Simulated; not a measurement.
**LaNi$_{2}$P$_{2}$: densities and their changes**

Space group I4/mmm; not relaxed (largest force 0.7 eV/Å); spin-polarised.

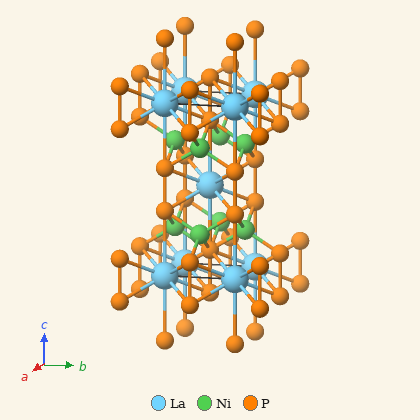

The conventional cell.

Input

```
crystal:
  lattice:
    - [4.007, 0.0, 0.0]
    - [0.0, 4.007, 0.0]
    - [-2.0035, -2.0035, 4.816]
  atoms:
    - { symbol: La, position: [0.0, 0.0, 0.0] }
    - { symbol: Ni, position: [0.25, 0.75, 0.5], spin: 2.0 }
    - { symbol: Ni, position: [0.75, 0.25, 0.5], spin: 2.0 }
    - { symbol: P, position: [0.376, 0.376, 0.752] }
    - { symbol: P, position: [0.624, 0.624, 0.248] }
magnetization:
  spin_polarized: true
basis:
  ecutwfc: 420
  fft_grid_basis: typed
kpoints:
  mp_grid: { grid: [10, 10, 10] }
hamiltonian:
  xc: pbe
  pseudopotentials: { kind: paw }
scf:
  occupations: { method: gaussian, width: 0.05 }
output:
  forces: true
  stress: true
  eigenvalues: true
  bader: true
  write_density: true
  volumetric_format: npy
  populations: true
  elf: true
```

Run with:

```sh
dft run input.yaml --threads 2 --pin off --max-ram 4096MiB --backend cpu --events-out ev --progress --plain --runs-dir out
```

The picture shows the conventional cell (a = 4.01 Å, b = 4.01 Å, c = 9.63 Å, α = 90.00°, β = 90.00°, γ = 90.00°).

These are results of DFT PBE, scalar-relativistic, plane waves, PAW, not measurements.

Core electrons are frozen (PAW), so the maps are meaningful between the atoms, not at the nuclei.

## 1. Bonding charge

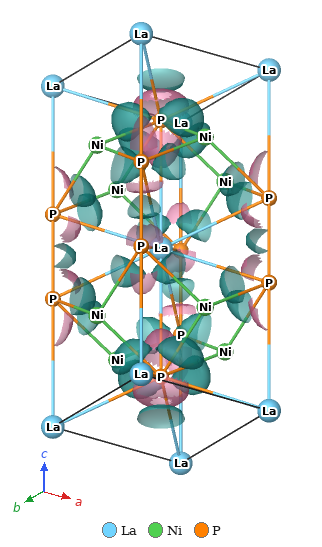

Density of the crystal less the sum of free-atom densities: teal surfaces at +0.03 and pink ones at −0.03 e/Å³, in the conventional cell seen at an oblique angle (the regions close to the nuclei are left out). Cores are masked to 1.0 Å (La), 0.8 Å (Ni) and 0.8 Å (P).

Read the map: where is density gained and where lost?

Ni–P (2.34 Å): Δρ is +0.05 e/Å³ at the midpoint.
P–P (2.39 Å): Δρ is +0.08 e/Å³ at the midpoint.
Ni–Ni (2.83 Å): Δρ is −0.006 e/Å³ at the midpoint.
La–P (3.07 Å): Δρ is about zero at the midpoint, so little or no bond charge builds up halfway.
Over the whole cell, outside the masked cores, the largest gain, 0.08 e/Å³, lies 1.2 Å from a phosphorus nucleus, and the largest loss lies at the edge of the masked core of P.
The rearranged charge, half the integral of |Δρ|, is about 0.12 e an atom.
Bader charges: La +1.46, Ni 0.00 and P −0.73 e.

## 2. States by energy

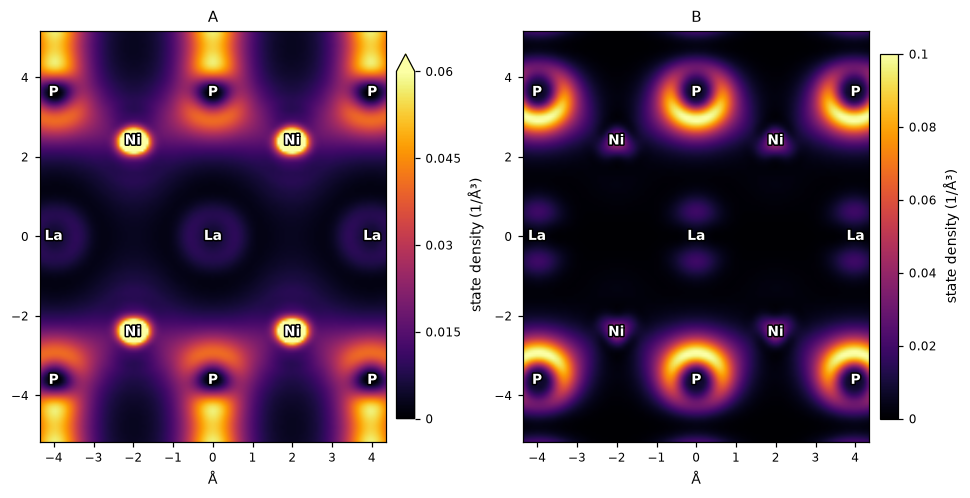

LaNi$_{2}$P$_{2}$: densities of the states in two energy windows, on the (100) plane of the conventional cell.

The windows, about the Fermi level, are −10.9 to −9.6 eV and −7.2 to −4.8 eV. Which panel shows which?

Panel A: −7.2 to −4.8 eV, the lower third of the occupied valence band, mainly P 3p (60 %), Ni 3d (15 %) and Ni 4s (10 %).
Panel B: −10.9 to −9.6 eV, a separate group of bands, mainly P 3s (65 %), P 3p (10 %) and La 5d (10 %).
The characters are Löwdin shares on a minimal set of atomic orbitals.

## 3. Moving an atom

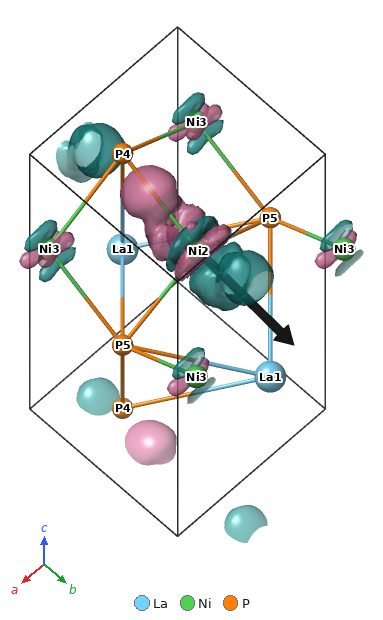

*Ni2 was moved by 0.05 Å roughly along [0 1 0] in the axes of the cell drawn (arrow, not to scale). Change of the density less the rigid motion of the neutral atom's own density: teal surfaces at +0.004 and pink ones at −0.004 e/Å³, in the cell of the calculation (origin moved) seen along [111].*

Not relaxed before the move (largest force component 0.7 eV/Å).

How do the electrons respond beyond following the atom?

About 0.04 e is rearranged in the cell. Outside the cores the largest gain, 0.011 e/Å³, lies 0.9 Å from a nickel nucleus, and the largest loss, 0.010 e/Å³, lies 0.9 Å from a phosphorus nucleus and 1.5 Å from a nickel one.

What restoring force does the calculation give for this move?

The force on it changes by 0.21 eV/Å along the move, against it: a stiffness of about 4.1 eV/Å² for this sublattice shift.

## 4. Taking out a sublattice

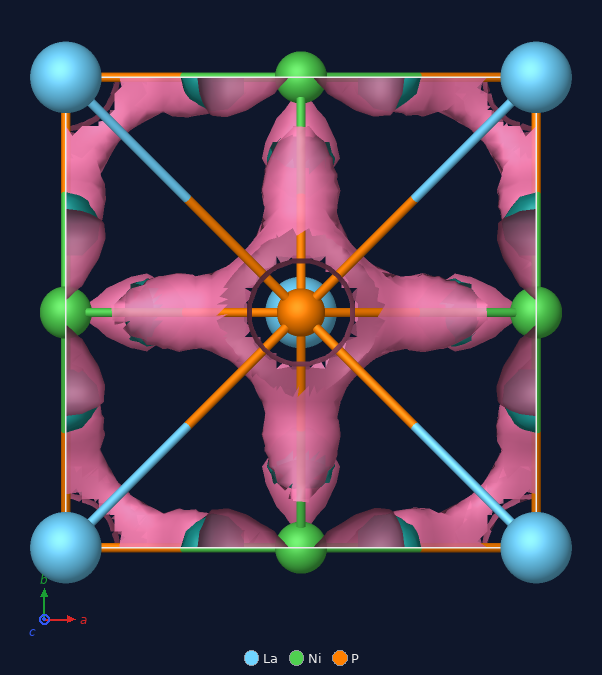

*Density of the crystal less the densities of its La sublattice and of the rest (Ni and P), each computed alone with the atoms in place (the rest with spin, the La sublattice without): teal surfaces at +0.03 and pink ones at −0.03 e/Å³, in the conventional cell seen along the c axis (the regions close to the nuclei are left out). Cores are masked to 1.0 Å (La), 0.8 Å (Ni) and 0.8 Å (P).*

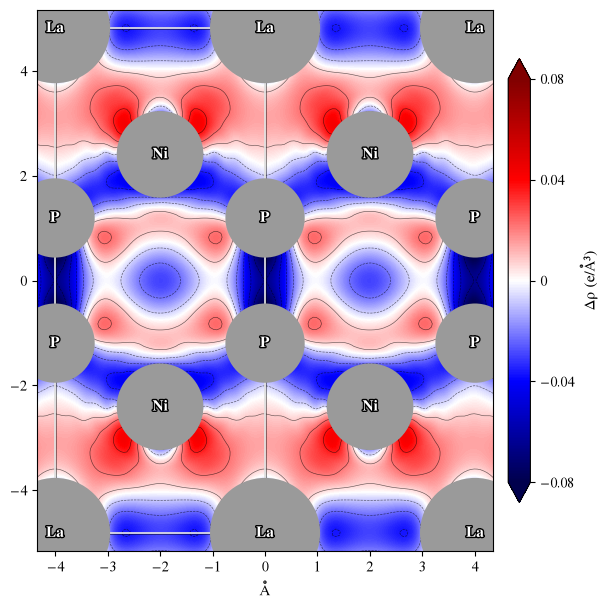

The same field as a map on the (100) plane of the conventional cell, with grey discs over the atomic cores.

How does charge move when the La sublattice is put in?

Over the whole cell, outside the masked cores, the largest gain, 0.04 e/Å³, lies 1.0 Å from a nickel nucleus, and the largest loss, 0.07 e/Å³, lies 0.9 Å from a phosphorus nucleus.
- About 0.6 e is rearranged for each La atom.
- By Bader's partition La carries +1.46 e, so it gives electrons to the rest.

How much energy binds the La sublattice to the rest, with both frozen?

E(crystal) − E(La sublattice) − E(rest) is −5.7 eV for each La atom (negative: bound). The references are the frozen sublattices, not the elements, so this isn't a formation energy. A moment in a sublattice run without spin would make it less negative.

## 5. Putting it together

Charge passes from La (Pauling electronegativity 1.10, the largest loss an atom) to P (2.19, the largest gain), the direction that the scale predicts; the Bader charges fall short of whole formal charges, as they usually do.

Cost: 5 timed runs behind this took 6.2 s to 6.7 min of wall time each (median 92 s), on 2 threads of Arm Neoverse N1. The hosts were shared, and the program was a development build.
